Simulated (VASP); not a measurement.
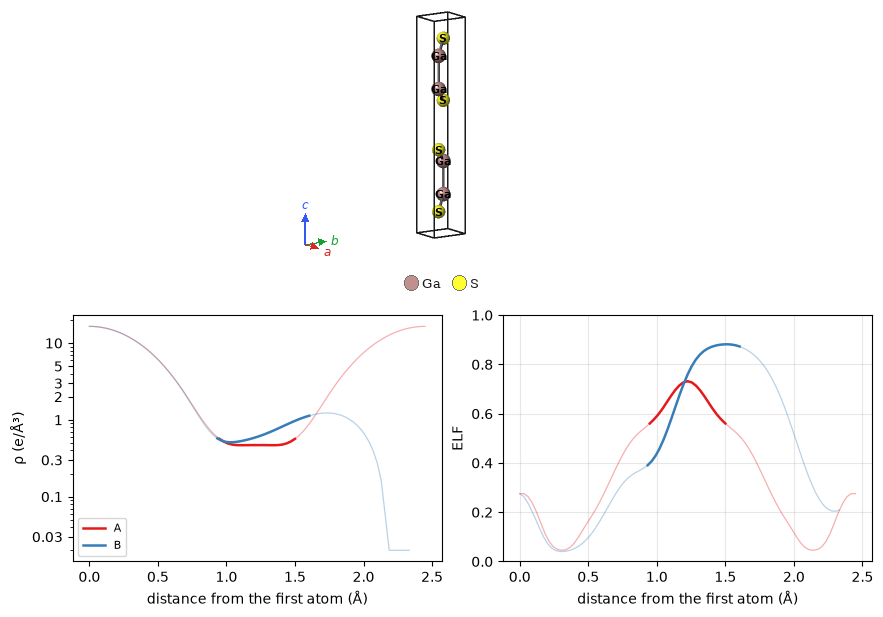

Figure 1: GaS. Valence pseudo-density and ELF along straight lines between neighbouring atoms. Thin, pale parts lie inside the atomic spheres. The structure is drawn too.

Space group P6₃/mmc; a cell that goes back to a database of computed crystals (as listed there, or changed since), not necessarily the ambient phase; computed pressure about 2 GPa in this cell.

All numbers below come from Kohn-Sham DFT of a periodic cell, PBE, VASP PAW PBE potentials, recommended (VASP).

The density is the valence pseudo-density of a PAW calculation; it isn't the true density close to the nuclei.

Q: Which curve belongs to which contact (Ga–Ga and Ga–S)? The first atom named is at distance zero.

A: Curve A: Ga–Ga (2.45 Å): ρ is about 0.47 e/Å³ halfway; the ELF peaks at about 0.75 between the atoms. Curve B: Ga–S (2.33 Å): ρ at the midpoint is about 0.56 e/Å³; the ELF peaks at about 0.90 in the valence shell of S, 0.8 Å from its nucleus, and is about 0.70 at the midpoint.

Timing: the PBE single point behind this (8 atoms in its input) took 60 s (wall time) on one MPI rank of AMD EPYC 9R14 (Zen 4). Command: `mpirun -np 1 vasp_std > vasp.out`. The host was shared with other jobs, which can slow a run.
